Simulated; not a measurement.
Start from this file.

```
Sr Cd Sb
1.0
     4.65213    0.00000    0.00000
    -2.32606    4.02886    0.00000
     0.00000    0.00000    7.59798
Sr Cd Sb
1 2 2
Direct
  0.00000 0.00000 0.00000
  0.33333 0.66667 0.63285
  0.66667 0.33333 0.36715
  0.33333 0.66667 0.24875
  0.66667 0.33333 0.75125
```

**What would you see if this were drawn?**

This is SrCd2Sb2. The lattice is primitive hexagonal and the space group P-3m1 (No. 164). This arrangement goes by the name CaAl₂Si₂ type. Content of the cell: 1 Sr, 2 Cd, 2 Sb (Z = 1). Sr is linked to six Sb in an octahedral arrangement at 3.28 Å. Each Cd has four Sb in a tetrahedral arrangement at 2.83 to 2.92 Å. Sb bonds to four Cd and three Sr (2.83 to 2.92 Å to Cd, 3.28 Å to Sr). With all bonds counted the structure is a three-dimensional framework. Leaving out the bonds to Sr, what remains is CdSb layers parallel to (001).

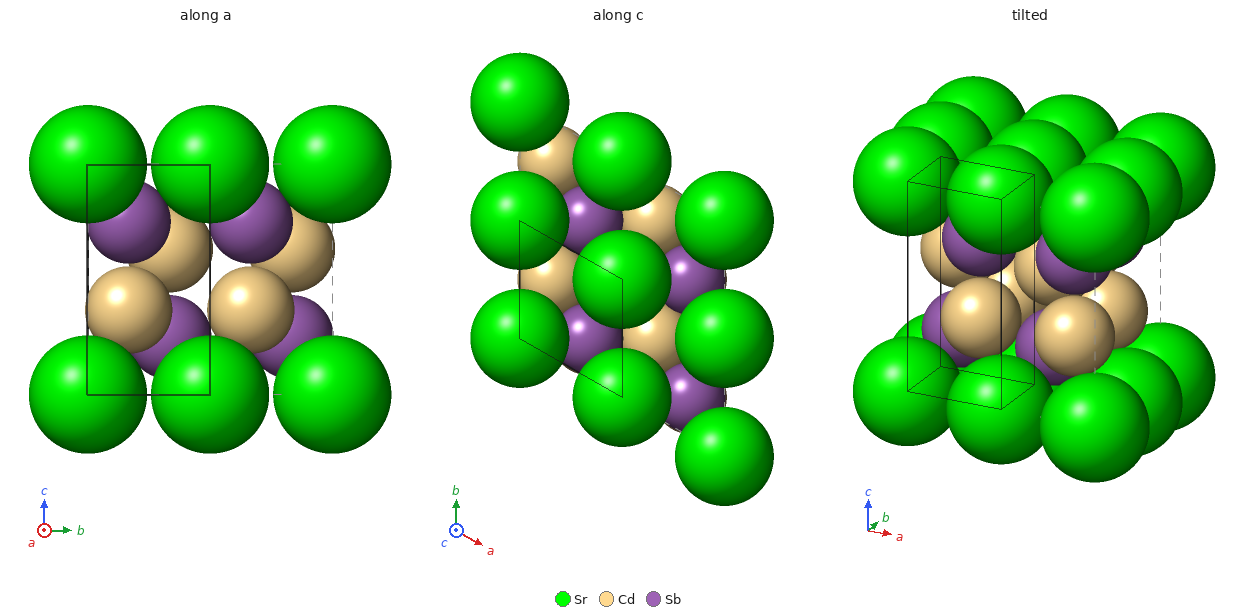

An orthographic space-filling view of the structure, along the a axis, along the c axis and slightly off an axis. A block of 2×2×1 cells is shown, with one conventional unit cell in solid outline.

Provenance: a structure as deposited in the Crystallography Open Database. Atoms and cell were optimised with DFT, LDA, plane waves, PAW.
